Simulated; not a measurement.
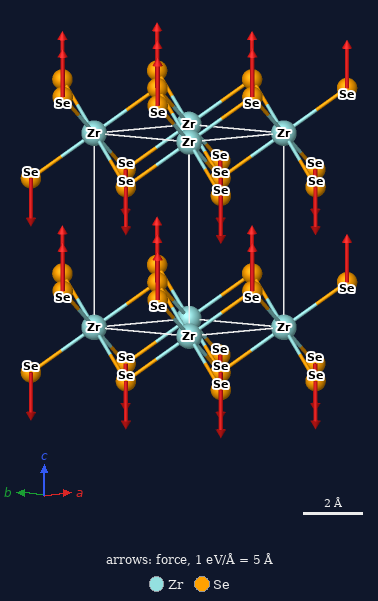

Starting geometry of crystalline ZrSe2 (set up in P-3m1) with the computed forces as red arrows. A ball-and-stick model of the cell of the calculation, seen from a free direction.

These are results of an electronic-structure code, DFT PBE, scalar-relativistic, plane waves, PAW, not measurements.

Input file:
```yaml
crystal:
  lattice:
    - [3.7600563343, 0.0, 0.0]
    - [-1.8800281671, 3.2563043051, 0.0]
    - [0.0, 0.0, 6.754703281]
  atoms:
    - { symbol: Zr, position: [0.0, 0.0, 0.0] }
    - { symbol: Se, position: [0.3333333333, 0.6666666667, 0.2320013271] }
    - { symbol: Se, position: [0.6666666667, 0.3333333333, 0.7679986729] }
basis:
  ecutwfc: 420
kpoints:
  mp_grid: { grid: [12, 12, 6] }
hamiltonian:
  xc: pbe
scf:
  occupations: { method: gaussian, width: 0.02 }
output:
  forces: true
  stress: true
  eigenvalues: true
  write_density: true
  write_potential: true
  elf: true
  volumetric_format: npy
relax:
  adjacent_minimum: "off"
  f_tol: 0.01
  max_steps: 30
  cell: { stress_tol: 0.1, fix: [volume] }
```

Launched with:
```bash
dft run input.yaml --threads 1 --pin off --max-ram 2560MiB --backend cpu --events-out ev --progress --plain --runs-dir out
```

Question: What follows when this structure is relaxed?

Answer: It isn't relaxed: the largest force vector, on Se atoms, is 0.34 eV/Å. The atoms end up moving mostly along the starting forces (cosine between the two patterns 1.00). After 2 accepted moves (4 points after the start) the energy has fallen by 5.3 meV per atom. Largest force component: 0.34 eV/Å at the start, 0.0031 eV/Å at the end. Pressure: 2.27 GPa at the start and 0.21 GPa at the end. The line search rejected the trial step at point 1 of the run, counted from 0. The SCF was repeated once at an unchanged geometry on a basis and grid sized afresh for the cell, which shifted the energy by less than 0.05 meV per atom at most. The largest moves relative to the cell, 0.045 Å, are those of Se2 and Se3. Se2 goes along +c. Zr stays in place. The drawn cell changes at constant volume: a = b 3.760 → 3.792 Å (+0.8 %), c 6.755 → 6.642 Å (−1.7 %). Near-neighbour distances that change, for instance: Zr1–Se2 2.677 → 2.703 Å. The space group stays P-3m1 (No. 164). Cost: 36 s on 1 thread of Intel(R) Xeon(R) 6975P-C (Granite Rapids) (shared host), peak memory 0.55 GiB.
